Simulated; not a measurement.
# HfN$_{2}$: what the fields show

Input file:

```
crystal:
  lattice:
    - [4.9823113179, 0.0, 0.0]
    - [0.0, 4.9823113179, 0.0]
    - [0.0, 0.0, 3.3053104923]
  atoms:
    - { symbol: Hf, position: [0.0, 0.0, 0.0] }
    - { symbol: Hf, position: [0.5, 0.5, 0.5] }
    - { symbol: "N", position: [0.1948153568, 0.8051846432, 0.5] }
    - { symbol: "N", position: [0.3051846432, 0.3051846432, 0.0] }
    - { symbol: "N", position: [0.6948153568, 0.6948153568, 0.0] }
    - { symbol: "N", position: [0.8051846432, 0.1948153568, 0.5] }
basis:
  ecutwfc: 420
kpoints:
  mp_grid: { grid: [8, 8, 12] }
hamiltonian:
  xc: pbe
scf:
  occupations: { method: gaussian, width: 0.1 }
output:
  forces: true
  stress: true
  eigenvalues: true
  write_density: true
  write_potential: true
  elf: true
  volumetric_format: npy
relax:
  adjacent_minimum: "off"
  f_tol: 0.01
  max_steps: 60
  cell: { stress_tol: 0.1 }
```

Launched as:

```sh
dft run input.yaml --threads 1 --pin off --max-ram 2560MiB --backend cpu --events-out ev --progress --plain --runs-dir out
```

Below, planes, directions and counts refer to the conventional cell (a = 5.02 Å, b = 5.02 Å, c = 3.31 Å, α = 90.00°, β = 90.00°, γ = 90.00°).

The fields are those of the relaxed geometry.

Space group P4₂/mnm; a cell that goes back to a database of computed crystals (as listed there, or changed since), not necessarily the ambient phase.

Theory: DFT PBE, scalar-relativistic, plane waves, PAW.

The density is the valence pseudo-density of a PAW calculation; it isn't the true density close to the nuclei.

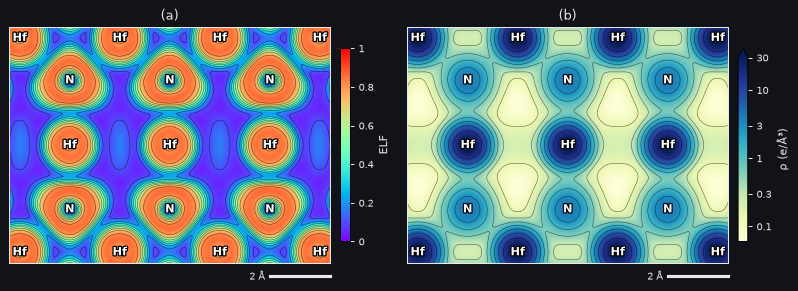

Figure 1. (a) electron localisation function; (b) valence charge density (pseudo) on the (11̄0) plane of the conventional cell.

What do the fields say about this system?

Answer.
- The section cuts through Hf and N sites.
- Hf–N (2.14 Å): the density is about 0.73 e/Å³ at the midpoint; the ELF peaks at about 0.85 in the valence shell of N, 0.6 Å from its nucleus, and drops to about 0.20 between the two atoms: no shared electron pair shows on this line.
- Between the atoms the lowest density in this plane is 0.06 e/Å³.
- The features right at Hf lie inside the PAW spheres, where the map follows smoothed inner orbitals and isn't to be read closely.

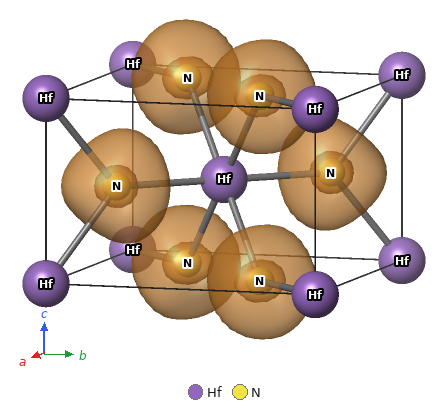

Figure 2. Isosurface of the ELF at 0.65 (orange), seen slightly off an axis. Only the valence region is drawn (cores and ρ < 0.01 e/Å³ removed). Sticks mark near contacts.

What do the ELF domains correspond to?

Answer. The ELF exceeds this value in four regions wrapped around N (the valence shell of each), counted in one cell of 6 atoms. Any copies at cell faces, edges or corners count once.

Metal or insulator at this level of theory?

Answer. It is gapless in this calculation (a metal or semimetal).

Run time: the PBE cell relaxation behind this (6 atoms in its input) took 2.6 min of wall time on one thread of Intel Xeon Platinum 8259CL (Skylake/Cascade Lake), with a peak memory of 0.63 GiB. The host was shared with other jobs. The program was a development build.
